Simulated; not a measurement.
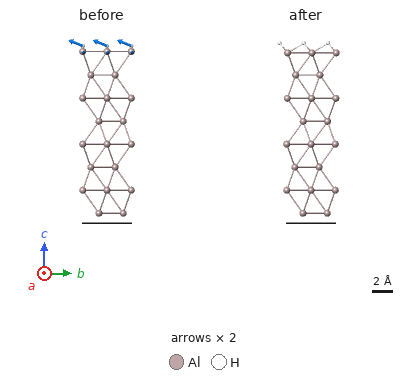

The structure of a slab of composition Al₈H (cut from the P6_3/mmc phase) before (left) and after (right) a constrained relaxation, at one scale. The blue arrows give the displacements, magnified 2 times.

A ball-and-stick model of the 2 × 2 repeat of the cell, outlined in the plane, without the vacuum, seen along the a axis.

Case: H put at a bridge Al-Al site. The slab is the (0 0 1) face of Al with H on it. 4 atoms are held fixed.

These are results of an electronic-structure code, DFT PBEsol, scalar-relativistic, plane waves, PAW, not measurements. (plane-wave cutoff 420 eV; k-point mesh 12 × 12 × 1; occupations gaussian; smearing width 0.1 eV; no spin polarisation; dipole correction; atoms relaxed in a fixed cell; force threshold 0.03 eV/Å; at most 70 steps)

### Describe what moved and what it gained.

After 6 accepted moves (7 points after the start) the energy has fallen by 0.903 eV per cell of the calculation. Largest force component left free by the constraints: 2.7 eV/Å at the start, 0.012 eV/Å at the end. 1 step only repeated the SCF at the same geometry. The atom that moves furthest is the H atom (0.79 Å at 68° to the normal (+c side)). By element the largest moves are H 0.79 Å, Al 0.17 Å. The lattice vectors keep their values. Among the contacts that change: Al–H 2.519 → 1.917 Å, Al–H 1.525 → 1.922 Å, Al–Al 2.887 → 2.769 Å, Al–Al 2.857 → 2.836 Å. Among the angles between lasting bonds that change: Al–H–Al 136.9° → 95.1°. The run took 2.3 min on 2 threads of Intel(R) Xeon(R) Processor @ 2.70GHz, on a shared host, peak memory 0.59 GiB.

Limits of the set-up: the periodic images lie only 2.8 Å apart, so the values are limited by the cell's size.
